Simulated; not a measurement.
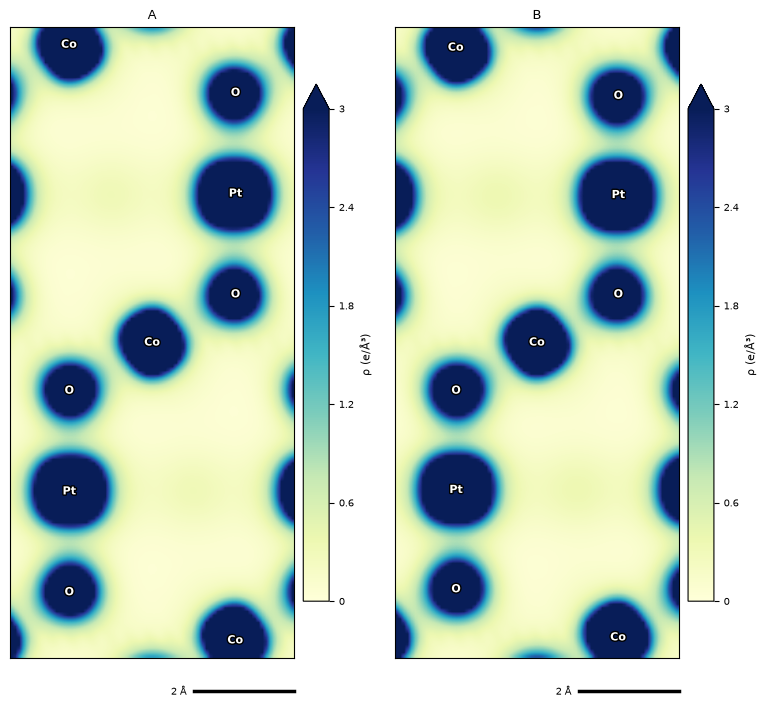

CoPtO2. The valence charge density (pseudo) of two cells that differ in size and shape, on the (11̄0) plane of each (indices in the axes of the calculation cell), at one length scale and on one colour scale; one has 10.1 and the other 10.7 Å³ an atom.

Space group R-3m; a cell that goes back to a database of computed crystals (as listed there, or changed since), not necessarily the ambient phase; computed without spin polarisation.

The calculation used an electronic-structure code, DFT PBEsol, scalar-relativistic, plane waves, PAW.

In a PAW calculation such maps are meaningful between the atoms, not at the nuclei.

The larger cell:

```
CELL_PARAMETERS angstrom
6.18618 -2.87771 -0.01158
6.18618 2.87771 -0.01158
-1.33257 0.00000 4.80776
ATOMIC_POSITIONS crystal
Co 0.25008 0.74992 0.00000
Co 0.50008 0.49992 0.50000
Co 0.75008 0.24992 0.00000
Co 0.00008 0.99992 0.50000
Pt 0.50008 0.99992 0.50000
Pt 0.75008 0.74992 0.00000
Pt 0.00008 0.49992 0.50000
Pt 0.25008 0.24992 0.00000
O 0.16922 0.66906 0.61282
O 0.41922 0.41906 0.11282
O 0.66922 0.16906 0.61282
O 0.91922 0.91906 0.11282
O 0.33094 0.83078 0.38718
O 0.58094 0.58078 0.88718
O 0.83094 0.33078 0.38718
O 0.08094 0.08078 0.88718
```

The smaller cell: a = 6.733 Å, b = 6.733 Å, c = 4.871 Å, α = 103.96°, β = 103.96°, γ = 49.31°.

### Which is the denser cell? Describe the effect of the change.

Panel B is the smaller cell, by 6 % in volume. From the larger cell to the smaller, the shortest Pt–O contact goes from 2.02 to 1.99 Å, and the density at its midpoint from 0.85 to 0.92 e/Å³; Co–O goes from 1.92 to 1.89 Å, and the density at its midpoint from 0.7 to 0.77 e/Å³; the pressure goes from −13 to 0.0 GPa.

Wall-clock times with 16 atoms in the input: PBEsol fixed-volume relaxation, 1.7 min; PBEsol cell relaxation, 4.5 min. They ran on 4 threads of Intel Xeon 6975P-C (Granite Rapids). Launch command: `dft run input.yaml --threads 4 --pin off --max-ram 10240MiB --backend cpu --events-out ev --progress --plain --runs-dir out`. The times give a sense of scale, and aren't a controlled comparison. The hosts were shared, and the program was a development build.
